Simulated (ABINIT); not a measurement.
**WC: optical-spectrum calculation (part 2 of 2)**

Continued. System: WC (Fm-3m, 2 atoms in the cell). Method: Kohn-Sham DFT of a periodic cell, PBEsol, PseudoDojo NC SR PBEsol v0.4.1 standard, no spin polarisation (ABINIT 10.8.3); cutoff 1115.67 eV, 6×6×6 k-mesh, fermi-dirac of 0.05 eV. The structure derives from a Materials Project entry.

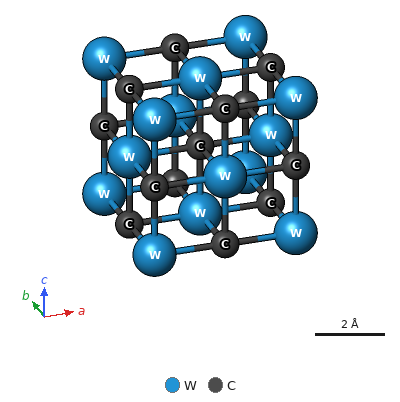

Figure 1. The structure as given in the input (ball-and-stick view of the cell 4 times as large as that of the calculation, set on its symmetry axes, seen at an oblique angle). An atom can appear more than once, as a periodic image.

### The program's output, continued
```
 cartesian forces (hartree/bohr) at end:
    1     -0.00000000000000    -0.00000000000000    -0.00000000000000
    2     -0.00000000000000    -0.00000000000000    -0.00000000000000
 frms,max,avg= 0.0000000E+00 0.0000000E+00   0.000E+00  0.000E+00  0.000E+00 h/b

 cartesian forces (eV/Angstrom) at end:
    1     -0.00000000000000    -0.00000000000000    -0.00000000000000
    2     -0.00000000000000    -0.00000000000000    -0.00000000000000
 frms,max,avg= 0.0000000E+00 0.0000000E+00   0.000E+00  0.000E+00  0.000E+00 e/A
 length scales=  1.889726125908  1.889726125908  1.889726125908 bohr
              =  1.000000000000  1.000000000000  1.000000000000 angstroms
 Fermi (or HOMO) energy (hartree) =   0.69540   Average Vxc (hartree)=  -0.52883
 Eigenvalues (hartree) for nkpt=  28  k points:
 kpt#   1, nband= 13, wtk=  0.02778, kpt= -0.0833 -0.1667  0.0000 (reduced coord)
  -2.06845   -0.75026   -0.74659   -0.74622    0.13912    0.51935    0.55015    0.56581
   0.60133    0.65784    0.70222    0.74629    0.81425
      occupation numbers for kpt#   1
   2.00000    2.00000    2.00000    2.00000    2.00000    2.00000    2.00000    2.00000
   2.00000    2.00000    0.04773    0.00000    0.00000
 prteigrs : prtvol=0 or 1, do not print more k-points.

--- !EnergyTerms
iteration_state     : {dtset: 1, }
comment             : Components of total free energy in Hartree
kinetic             :  2.44859234556339E+01
hartree             :  8.39066231383769E+00
xc                  : -1.86355782356399E+01
Ewald energy        : -6.65659289471189E+01
psp_core            :  2.05805365221012E+00
local_psp           : -4.39565587696040E+01
non_local_psp       :  1.24028191383845E+01
internal            : -8.18206073922966E+01
'-kT*entropy'       : -2.51628292408130E-04
total_energy        : -8.18208590205890E+01
total_energy_eV     : -2.22645899778721E+03
band_energy         : -4.08909426547089E+00
...

 Cartesian components of stress tensor (hartree/bohr^3)
  sigma(1 1)=  9.87344705E-06  sigma(3 2)=  0.00000000E+00
  sigma(2 2)=  9.87344705E-06  sigma(3 1)=  0.00000000E+00
  sigma(3 3)=  9.87344705E-06  sigma(2 1)=  0.00000000E+00

-Cartesian components of stress tensor (GPa)         [Pressure= -2.9049E-01 GPa]
- sigma(1 1)=  2.90486841E-01  sigma(3 2)=  0.00000000E+00
- sigma(2 2)=  2.90486841E-01  sigma(3 1)=  0.00000000E+00
- sigma(3 3)=  2.90486841E-01  sigma(2 1)=  0.00000000E+00

================================================================================
== DATASET  2 ==================================================================

--- !DatasetInfo
iteration_state: {dtset: 2, }
dimensions: {natom: 2, nkpt: 28, mband: 19, nsppol: 1, nspinor: 1, nspden: 1, mpw: 1762, }
cutoff_energies: {ecut:  41.0, pawecutdg:  -1.0, }
electrons: {nelect:   1.80000000E+01, charge:   0.00000000E+00, occopt:   3.00000000E+00, tsmear:   1.83747000E-03, }
meta: {optdriver: 0, ionmov: 0, optcell: 0, iscf: -3, paral_kgb: 0, }
...

 mkfilename : getden/=0, take file _DEN from output of DATASET   1.

 Real(R)+Recip(G) space primitive vectors, cartesian coordinates (Bohr,Bohr^-1):
 R(1)=  0.0000000  4.1088619  4.1088619  G(1)= -0.1216882  0.1216882  0.1216882
 R(2)=  4.1088619  0.0000000  4.1088619  G(2)=  0.1216882 -0.1216882  0.1216882
 R(3)=  4.1088619  4.1088619  0.0000000  G(3)=  0.1216882  0.1216882 -0.1216882
 Unit cell volume ucvol=  1.3873775E+02 bohr^3
 Angles (23,13,12)=  6.00000000E+01  6.00000000E+01  6.00000000E+01 degrees

 getcut: wavevector=  0.0000  0.0000  0.0000  ngfft=  36  36  36
         ecut(hartree)=     41.000   => boxcut(ratio)=   2.14936
--------------------------------------------------------------------------------

================================================================================

--- !BeginCycle
iteration_state: {dtset: 2, }
solver: {iscf: -3, nstep: 120, nline: 4, wfoptalg: 0, }
tolerances: {tolwfr: 1.00E-12, }
...

     iter   Etot(hartree)      deltaE(h)  residm     vres2
 Non-SCF case, kpt    1 ( -0.08333 -0.16667  0.00000), residuals and eigenvalues=
  5.80E-13  1.27E-13  9.11E-13  8.00E-13  3.96E-13  5.91E-13  7.64E-13  9.92E-13
  2.62E-13  5.12E-13  5.87E-13  6.53E-13  4.37E-13  8.03E-13  5.15E-13  3.13E-09
  8.78E-09  2.25E-07  2.21E-06
 -2.0685E+00 -7.5026E-01 -7.4659E-01 -7.4622E-01  1.3912E-01  5.1935E-01
  5.5015E-01  5.6581E-01  6.0133E-01  6.5784E-01  7.0222E-01  7.4629E-01
  8.1425E-01  9.9782E-01  1.1129E+00  1.3962E+00  1.4212E+00  1.5091E+00
  1.5672E+00
 prteigrs : prtvol=0 or 1, do not print more k-points.

--- !ResultsGS
iteration_state: {dtset: 2, }
comment   : Summary of ground state results
lattice_vectors:
- [  0.0000000,   4.1088619,   4.1088619, ]
- [  4.1088619,   0.0000000,   4.1088619, ]
- [  4.1088619,   4.1088619,   0.0000000, ]
lattice_lengths: [   5.81081,    5.81081,    5.81081, ]
lattice_angles: [ 60.000,  60.000,  60.000, ] # degrees, (23, 13, 12)
lattice_volume:   1.3873775E+02
convergence: {deltae:  0.000E+00, res2:  0.000E+00, residm:  9.987E-13, diffor:  0.000E+00, }
etotal    :  -8.18208590E+01
entropy   :   0.00000000E+00
fermie    :   6.95400785E-01
cartesian_stress_tensor: null
pressure_GPa: null
xred      :
- [  0.0000E+00,   0.0000E+00,   0.0000E+00,  W]
- [  5.0000E-01,   5.0000E-01,   5.0000E-01,  C]
cartesian_forces: null
force_length_stats: {min: null, max: null, mean: null, }
...

 Integrated electronic density in atomic spheres:
 ------------------------------------------------
 Atom  Sphere_radius  Integrated_density
    1        2.00000         10.20003104
    2        2.00000          4.16076028
================================================================================

 ----iterations are completed or convergence reached----

 Mean square residual over all n,k,spin=   44.815E-14; max=  99.868E-14
 reduced coordinates (array xred) for    2 atoms
       0.000000000000      0.000000000000      0.000000000000
       0.500000000000      0.500000000000      0.500000000000

 cartesian coordinates (angstrom) at end:
    1      0.00000000000000     0.00000000000000     0.00000000000000
    2      2.17431609000000     2.17431609000000     2.17431609000000
 length scales=  1.889726125908  1.889726125908  1.889726125908 bohr
              =  1.000000000000  1.000000000000  1.000000000000 angstroms
 Eigenvalues (hartree) for nkpt=  28  k points:
 kpt#   1, nband= 19, wtk=  0.02778, kpt= -0.0833 -0.1667  0.0000 (reduced coord)
  -2.06845   -0.75026   -0.74659   -0.74622    0.13912    0.51935    0.55015    0.56581
   0.60133    0.65784    0.70222    0.74629    0.81425    0.99782    1.11292    1.39623
   1.42121    1.50912    1.56722
      occupation numbers for kpt#   1
   2.00000    2.00000    2.00000    2.00000    2.00000    2.00000    2.00000    2.00000
   2.00000    2.00000    0.04773    0.00000    0.00000    0.00000    0.00000    0.00000
   0.00000    0.00000    0.00000
 prteigrs : prtvol=0 or 1, do not print more k-points.

--- !EnergyTerms
iteration_state     : {dtset: 2, }
comment             : Components of total free energy in Hartree
kinetic             :  2.44859232703514E+01
hartree             :  8.39066231383769E+00
xc                  : -1.86355782356399E+01
Ewald energy        : -6.65659289471189E+01
psp_core            :  2.05805365221012E+00
local_psp           : -4.39565587696040E+01
non_local_psp       :  1.24028192432820E+01
internal            : -8.18206074726815E+01
'-kT*entropy'       : -2.51628293662724E-04
total_energy        : -8.18208591009751E+01
...

--- !EnergyTermsDC
iteration_state     : {dtset: 2, }
comment             : '"Double-counting" decomposition of free energy'
band_energy         : -4.08909425231779E+00
Ewald energy        : -6.65659289471189E+01
psp_core            :  2.05805365221012E+00
xc_dc               : -1.32236378450697E+01
internal            : -8.18206073922963E+01
'-kT*entropy'       : -2.51628293662724E-04
total_energy_dc     : -8.18208590205900E+01
...

================================================================================
== DATASET  3 ==================================================================

--- !DatasetInfo
iteration_state: {dtset: 3, }
dimensions: {natom: 2, nkpt: 28, mband: 15, nsppol: 1, nspinor: 1, nspden: 1, mpw: 1762, }
cutoff_energies: {ecut:  41.0, pawecutdg:  -1.0, }
electrons: {nelect:   1.80000000E+01, charge:   0.00000000E+00, occopt:   3.00000000E+00, tsmear:   1.83747000E-03, }
meta: {optdriver: 8, wfk_task: 7, }
...

 mkfilename : getwfk/=0, take file _WFK from output of DATASET   2.

--------------------------------------------------------------------------------

 Computation of velocity matrix elements (DDK)

 Parameters extracted from the Abinit header:
    ecut:     41.0
    nkpt:    864
    mband:   19
    nsppol:  1
    nspinor: 1
    useylm:  0
    inclvkb: 2
    bmin: 1, bmax: 19
    Computing diagonal and off-diagonal matrix elements
    Between band index bmin: 1, bmax: 19

== END DATASET(S) ==============================================================
================================================================================

 -outvars: echo values of variables after computation  --------
            acell      1.8897261259E+00  1.8897261259E+00  1.8897261259E+00 Bohr
           etotal1    -8.1820859021E+01
           etotal2    -8.1820859021E+01
           etotal3     0.0000000000E+00
            fcart1    -0.0000000000E+00 -0.0000000000E+00 -0.0000000000E+00
                      -0.0000000000E+00 -0.0000000000E+00 -0.0000000000E+00
            fcart3     0.0000000000E+00  0.0000000000E+00  0.0000000000E+00
                       0.0000000000E+00  0.0000000000E+00  0.0000000000E+00
            rprim      0.0000000000E+00  2.1743160900E+00  2.1743160900E+00
                       2.1743160900E+00  0.0000000000E+00  2.1743160900E+00
                       2.1743160900E+00  2.1743160900E+00  0.0000000000E+00
           strten1     9.8734470513E-06  9.8734470513E-06  9.8734470513E-06
                       0.0000000000E+00  0.0000000000E+00  0.0000000000E+00
           strten3     0.0000000000E+00  0.0000000000E+00  0.0000000000E+00
                       0.0000000000E+00  0.0000000000E+00  0.0000000000E+00
           xangst      0.0000000000E+00  0.0000000000E+00  0.0000000000E+00
                       2.1743160900E+00  2.1743160900E+00  2.1743160900E+00
             xred      0.0000000000E+00  0.0000000000E+00  0.0000000000E+00
                       5.0000000000E-01  5.0000000000E-01  5.0000000000E-01
 Calculation completed.
```

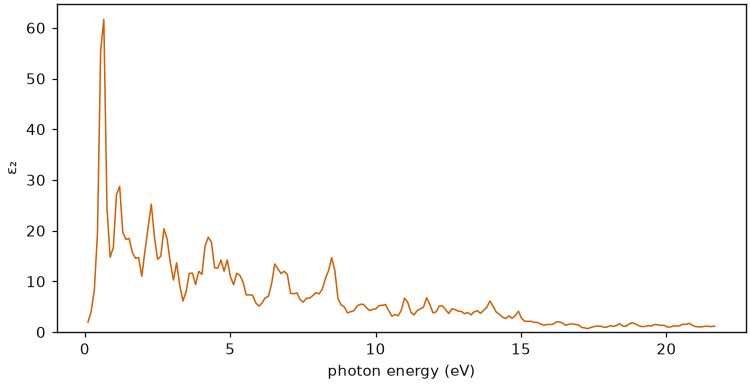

Figure 2. Imaginary part of the dielectric function (first component that the program prints). The highest peak, 61.7, lies at 0.65 eV.

This output came from the following input.

### Input file
```
# Datasets
ndtset 3

# Pseudopotentials
pp_dirpath "./"
pseudos "W.upf, C.upf"

# Structure
acell 3*1.0 Angstrom
rprim
     0.0000000000     2.1743160900     2.1743160900
     2.1743160900     0.0000000000     2.1743160900
     2.1743160900     2.1743160900     0.0000000000
ntypat 2
znucl 74 6
natom 2
typat 1 2
chkprim 0
chksymtnons 0
tolsym 1.0e-6
xred
            0.0            0.0            0.0
            1/2            1/2            1/2

# Plane-wave basis
ecut 41.0
ecutsm 0.5

# k points
ngkpt 6 6 6
nshiftk 4
shiftk
     0.5000000000     0.5000000000     0.5000000000
     0.5000000000     0.0000000000     0.0000000000
     0.0000000000     0.5000000000     0.0000000000
     0.0000000000     0.0000000000     0.5000000000
istwfk *1

# Exchange and correlation
ixc -116133

# Bands and occupations
occopt 3
tsmear 0.00183747

# SCF cycle
nstep 80

# Output
iomode 3
prteig 0
prtebands 0

# Dataset 1: ground state
nband1 13
tolvrs1 1.0e-12
prtden1 1
prtwf1 0
kptopt1 1

# Dataset 2: empty bands at fixed density
iscf2 -3
getden2 1
nband2 19
nbdbuf2 4
tolwfr2 1.0e-12
nstep2 120
prtden2 0
kptopt2 1

# Dataset 3: wave functions and velocity matrix elements in the full zone
optdriver3 8
wfk_task3 "wfk_optics_fullbz"
getwfk3 2
nband3 15
kptopt3 1
prtevk3 1
inclvkb3 2
```

### File optic.abi
```
&FILES
 ddkfile_1 = 'runo_DS3_1_EVK.nc',
 ddkfile_2 = 'runo_DS3_2_EVK.nc',
 ddkfile_3 = 'runo_DS3_3_EVK.nc',
 wfkfile = 'runo_DS3_WFK.nc'
/
&PARAMETERS
 broadening = 0.003675,
 domega = 0.002,
 maxomega = 0.8,
 scissor = 0.000000,
 tolerance = 0.002
/
&COMPUTATIONS
 num_lin_comp = 1,
 lin_comp = 11,
 num_nonlin_comp = 0
/
```

Launched with:
```bash
abinit run.abi > log 2>&1
optic optic.abi > optic.log 2>&1
```

### Key numbers

| quantity | value |
| --- | --- |
| outcome | converged |
| space group (tolerance 0.01 Å) | Fm-3m (225) |
| electrons treated | 18 |
| free energy | −2226.4590 eV |
| Fermi energy | 18.923 eV |
| pressure | −0.29 GPa |
| largest force (length of the vector) | under 0.001 eV/Å |
| hardware | 1 thread of Intel Xeon @ 2.50GHz (Skylake/Cascade Lake), 32 GiB of memory available, shared host |

### Remarks

Points of doubt noted for this run: no intraband term. Spin–orbit coupling is left out, which matters for W.
